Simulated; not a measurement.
System: wurtzite CdS, space group P6_3mc (No. 186), 4 atoms in the cell, relaxed with r2SCAN; a = 4.165 Å, c = 6.766 Å (hexagonal axes). Starting point: PBE, built-in PAW set, no spin polarisation, no spin-orbit coupling, 6×6×2 k mesh, 420 eV cutoff, fixed occupations. Many-body step: G0W0 with empty bands 303, screening cutoff 120 eV and frequency treatment contour deformation.

In PBE the smallest gap over these k points is 1.17 eV, with direct gaps of 1.17 eV at Γ, 3.19 eV at A and 4.40 eV at M.

What does G0W0 give?

Answer. Over the k points that were corrected, the smallest gap goes from 1.17 eV in PBE (direct at Γ) to 1.92 eV in G0W0 (direct at Γ), a change of +0.75 eV (+64 %). Counted from the valence top, the lowest empty level moves by +0.75 eV at Γ, +0.87 eV at A and +0.96 eV at M; over the 10 points that were corrected the shifts run from +0.75 to +0.99 eV: a spread of 0.24 eV on a mean of 0.89 eV, so one scissor shift describes this level only roughly. The top filled level also moves against the valence top, by −0.12 eV at L. The quasiparticle weight (renormalisation factor) lies between 0.73 and 0.78 for the top filled and first empty levels.

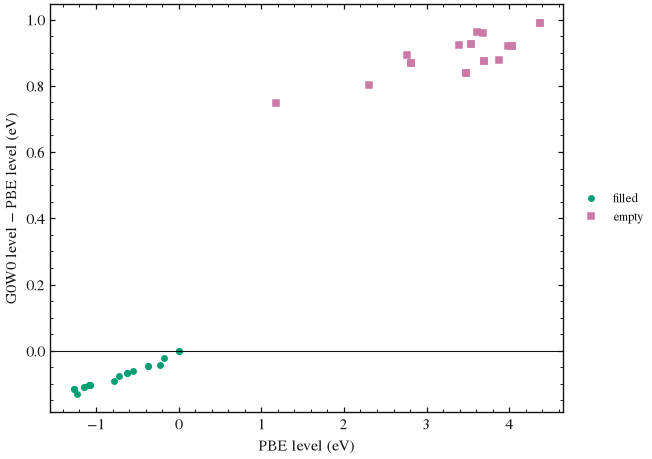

Change of each level from PBE to G0W0 against its PBE energy, both sets counted from their own valence top.

```
k point  PBE direct gap (eV)  G0W0 direct gap (eV)
      Γ                 1.17                  1.92
      A                 3.19                  4.10
      M                 4.40                  5.44
```

The k mesh is coarse (spacing up to 0.46 Å⁻¹), so the values aren't converged. The filled d shell of Cd makes such GW gaps lie low. Bands, cutoffs and mesh are finite, so these values aren't at the basis limit.

The run behind this (4 atoms in its input) took 39 s (wall time) on one NVIDIA H100 GPU, with 2 threads of AMD EPYC 7R13 (Zen 3). The host was shared, and the program was a development build.
